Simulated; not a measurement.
A periodic structure is given below.

```xyz
24
Lattice="10.0210 0.0000 0.0000 0.0000 5.7804 0.0000 0.0000 0.0000 5.3981" Properties=species:S:1:pos:R:3 pbc="T T T"
In    0.0000    1.8808    0.0551
In    0.0000    3.8996    2.7541
Ga    1.7077    4.8359    0.0400
Ga    3.3028    1.9457    0.0400
Ga    3.3028    3.8347    2.7390
Ga    1.7077    0.9445    2.7390
N     1.8043    4.8922    3.4600
N     3.2061    2.0020    3.4600
N     3.2061    3.7784    0.7610
N     1.8043    0.8882    0.7610
N     0.0000    1.7790    3.2659
N     0.0000    4.0014    0.5669
In    5.0105    4.7710    0.0551
In    5.0105    1.0094    2.7541
Ga    6.7182    1.9457    0.0400
Ga    8.3132    4.8359    0.0400
Ga    8.3132    0.9445    2.7390
Ga    6.7182    3.8347    2.7390
N     6.8148    2.0020    3.4600
N     8.2166    4.8922    3.4600
N     8.2166    0.8882    0.7610
N     6.8148    3.7784    0.7610
N     5.0105    4.6692    3.2659
N     5.0105    1.1112    0.5669
```

### Give a crystallographic description of this input.

Formula: InGa₂N₃. The structure has Cmc2_1 (No. 36) symmetry and a base-centred orthorhombic lattice. Content of the cell: 4 In, 8 Ga, 12 N (Z = 4). Each In atom has four N in a tetrahedral arrangement at 2.18 to 2.19 Å around it. Ga is coordinated by four N in a tetrahedral arrangement at 1.97 to 1.98 Å. N takes two kinds of site: 8b with three Ga and one In in a distorted tetrahedral arrangement (1.97 to 1.98 Å to Ga, 2.18 Å to In); 4a with two In and two Ga in a distorted tetrahedral arrangement (2.18 to 2.19 Å to In, 1.97 Å to Ga). The bonds build a three-dimensional framework.

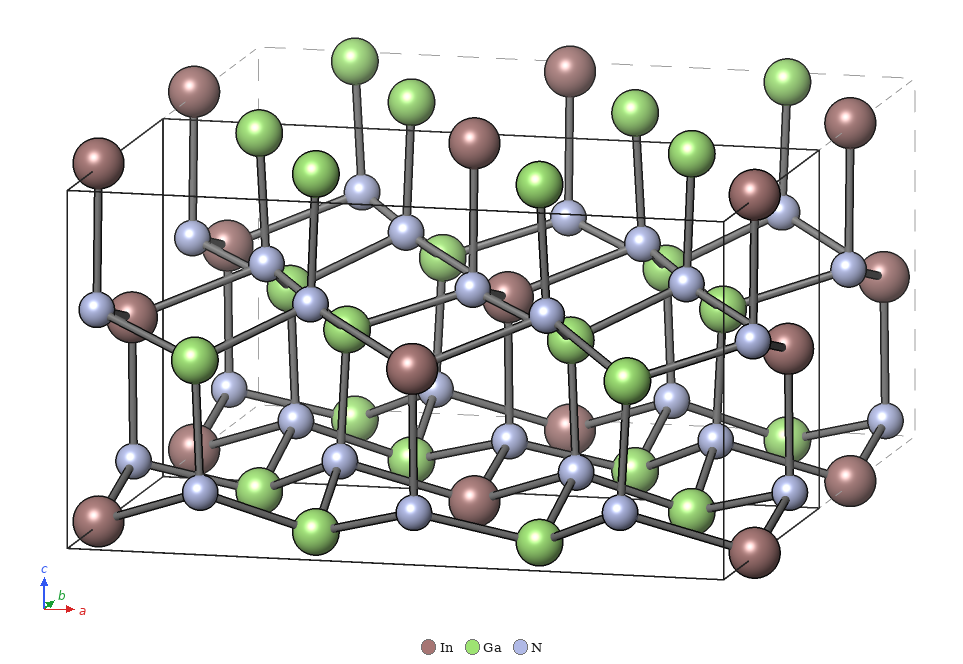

Structure drawing (ball-and-stick), viewed slightly off an axis. 1×2×1 cells are drawn; the solid outline is the conventional unit cell. Colours: indium brown, gallium green, nitrogen light blue.

Provenance: a structure listed in the Materials Project. Earlier steps of the study, as a rule a relaxation of our own, may have changed the cell and positions, so they can lie some per cent off the listed ones. It was run through an electronic-structure code as a DFT input.

Timing: a run of the PBE single point behind this (48 atoms in its input) took 23 s of wall time on 4 threads of Arm Neoverse V2, with a peak memory of 1.8 GiB. The command was `dft run input.yaml --threads 4 --pin off --max-ram 10240MiB --backend cpu --events-out ev --progress --plain --runs-dir out`. The host was shared, and the program was a development build.
